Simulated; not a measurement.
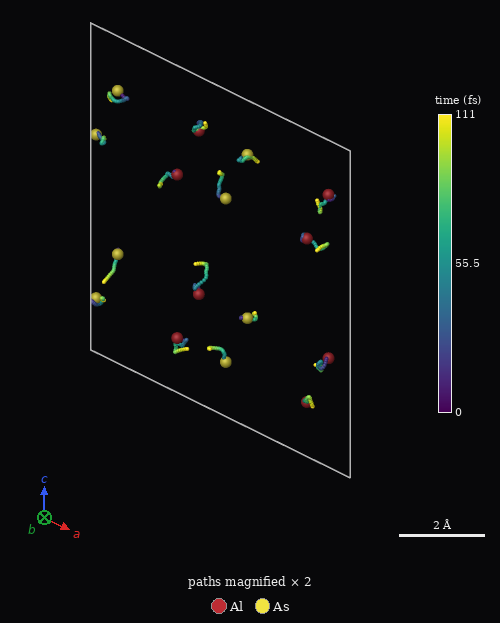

Molecular dynamics of a 16-atom cell of AlAs (set up in P6_3mc), 111 fs long. Dots mark each atom's position at evenly spaced times, coloured by time; spheres stand at the starting positions. The excursions are magnified 2 times. Seen along the b axis in the simulation cell.

Theory: DFT PBEsol, scalar-relativistic, plane waves, PAW. Set-up: plane-wave cutoff 420 eV; k-point mesh 2 × 2 × 2; Fermi-Dirac smearing 0.0689 eV; volume 1.02 times that of the reference crystal; Langevin thermostat and barostat (NPT); set temperature 800 K; time step 3 fs; friction 0.05 per fs; target pressure 2 GPa.

### What do the traces tell about the motion?

In the second half of the run the atoms are, in the root-mean-square, this far from where they began (common drift taken out): Al 0.21 Å, As 0.17 Å. The run lasts only 111 fs, too short to tell vibration from diffusion. Over the second half the temperature averages 793 K (spread ±97 K). The potential energy is still drifting at the end, so the run hasn't reached equilibrium. The potential energy in the second half lies on average 65.0 meV per atom above the first frame. The mean pressure there is 0.0 GPa. The volume ends −1.5 % from the start.

Timing: the PBEsol dynamics run behind this (16 atoms in its input) took 2.7 min on 4 threads (processor not recorded). The command was `dft run input.yaml --threads 4 --pin off --max-ram 5120MiB --backend cpu --events-out ev --progress --plain --runs-dir out`. The program was a development build.
